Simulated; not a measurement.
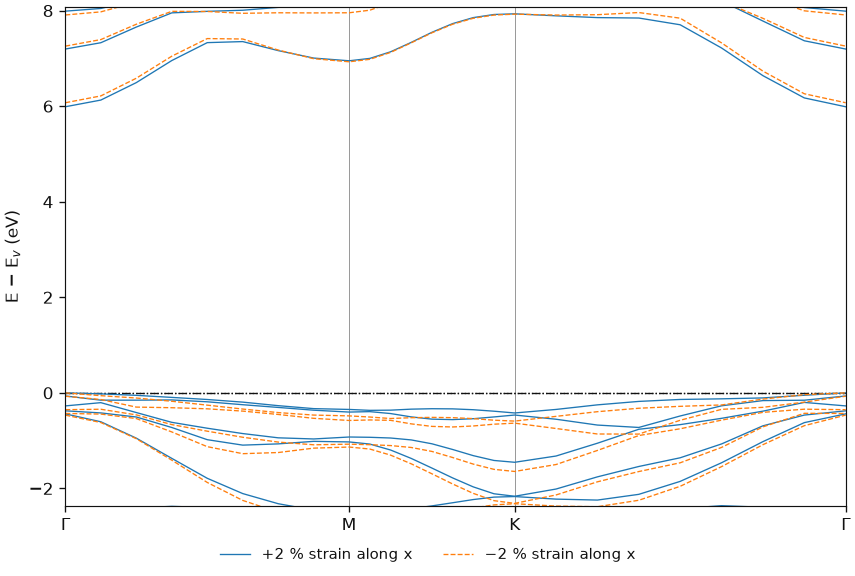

Band structures of MgCl₂ (slab), 3 atoms in the cell, in two conditions, on a common k axis. Each is counted from its own valence-band top. Computed with an electronic-structure code: DFT PBE+D3(BJ), scalar-relativistic, plane waves, PAW, no spin polarisation.

Question: What does the change do to the gap?

Answer: With +2 % strain along x the gap along the path is 5.99 eV, direct; with −2 % strain along x the gap along the path is 6.07 eV, direct. The change is 0.08 eV from the first to the second.

The top valence band spans 0.4 eV in the first set and 0.6 eV in the second.

Of two timed runs behind this (PBE+D3(BJ) relaxation; inputs of 3 atoms), the shorter needed 29 s of wall time and the longer 31 s, on one thread (processor not recorded). The program was a development build.
